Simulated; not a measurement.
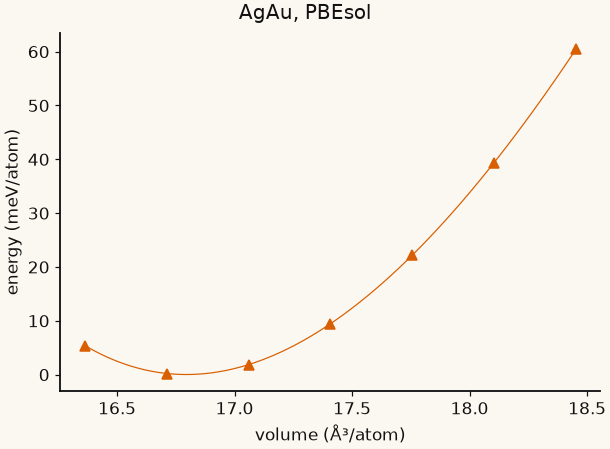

Plotted: energy against volume for AgAu, space group R-3m (No. 166).

Structure:
```
Au Ag
1.0
     1.45759    0.84154    4.73064
    -1.45759    0.84154    4.73064
     0.00000   -1.68308    4.73064
Au Ag
1 1
Direct
  0.50000 0.50000 0.50000
  0.00000 0.00000 0.00000
```

Calculation: plane-wave DFT, no spin polarisation; energies at scaled volumes of the given cell, shape and fractions fixed, counted from the fit's minimum, third-order Birch-Murnaghan fit. Level: PBEsol.

- k mesh: 11×11×11
- occupations: Fermi–Dirac
- smearing width: 0.05 eV
- potentials: built-in PAW
- wave cutoff: 420 eV
- density cutoff: 1680 eV

This calculation gives: equilibrium volume 16.80 Å³/atom and bulk modulus 146 GPa.

Now the level changes from PBEsol to r2SCAN. The second calculation uses wave cutoff 500.0 eV. Predict the effect.

The equilibrium volume rises from 16.80 to 17.37 Å³/atom (+3.4 %) and the bulk modulus falls from 146 to 128 GPa (−12 %).

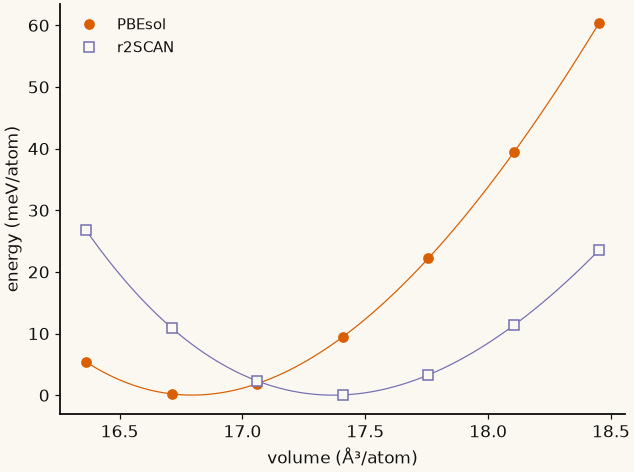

The two results together.

For both, limits of the calculation: spin-orbit coupling left out, heavy elements; the atomic fractions, and in a volume scan the shape, are frozen while scaling, which makes layered, chain and framework solids too stiff.

V0 and the bulk modulus come from third-order Birch–Murnaghan fits.

Wall-clock times with 2 atoms in the input: PBEsol single point (7 runs), 4 to 6.6 s each; r2SCAN single point (7 runs), 9.2 to 15 s each; PBEsol equation of state, 33 s; r2SCAN equation of state, 83 s. They ran on one thread of Intel Xeon at 2.3 GHz. Each time covers all that its run computed. The hosts were shared, and the program was a development build.
